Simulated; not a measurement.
GeSb$_{2}$Te$_{4}$

```
Ge Sb Te
1.0
     4.32556    0.00000    0.00000
    -2.16278    3.74604    0.00000
     0.00000    0.00000   39.46570
Ge Sb Te
3 6 12
Direct
  0.00000 0.00000 0.00000
  0.66667 0.33333 0.33333
  0.33333 0.66667 0.66667
  0.00000 0.00000 0.14079
  0.66667 0.33333 0.47413
  0.33333 0.66667 0.80746
  0.66667 0.33333 0.19254
  0.33333 0.66667 0.52587
  0.00000 0.00000 0.85921
  0.33333 0.66667 0.09668
  0.00000 0.00000 0.43001
  0.66667 0.33333 0.76335
  0.33333 0.66667 0.23665
  0.00000 0.00000 0.56999
  0.66667 0.33333 0.90332
  0.00000 0.00000 0.29179
  0.66667 0.33333 0.62512
  0.33333 0.66667 0.95846
  0.66667 0.33333 0.04154
  0.33333 0.66667 0.37488
  0.00000 0.00000 0.70821
```

Space group R-3m; a cell that goes back to a database of computed crystals (as listed there, or changed since), not necessarily the ambient phase.

Theory: DFT PBE, scalar-relativistic, plane waves, PAW.

### What can the converged valence pseudo-density and electron localisation function tell about the bonding?

Ge–Te (2.99 Å): ρ at the midpoint is about 0.26 e/Å³; the ELF peaks at about 0.65 in the valence shell of Te, 1.3 Å from its nucleus, and is about 0.55 at the midpoint.
Sb–Te (3.04 Å): ρ is about 0.29 e/Å³ halfway; the ELF peaks at about 0.65 between the atoms.

### Does the calculation give a band gap?

It is metallic or semimetallic at this level of theory: no gap opens.

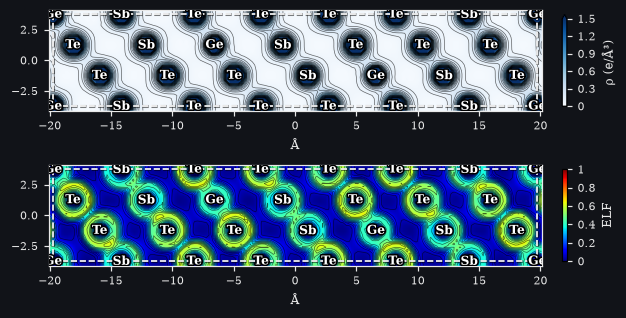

Computed valence pseudo-density and electron localisation function on the (110) plane of the conventional cell, in this order. 

Core electrons are frozen (PAW), and the valence fields are smoothed inside the atomic spheres.
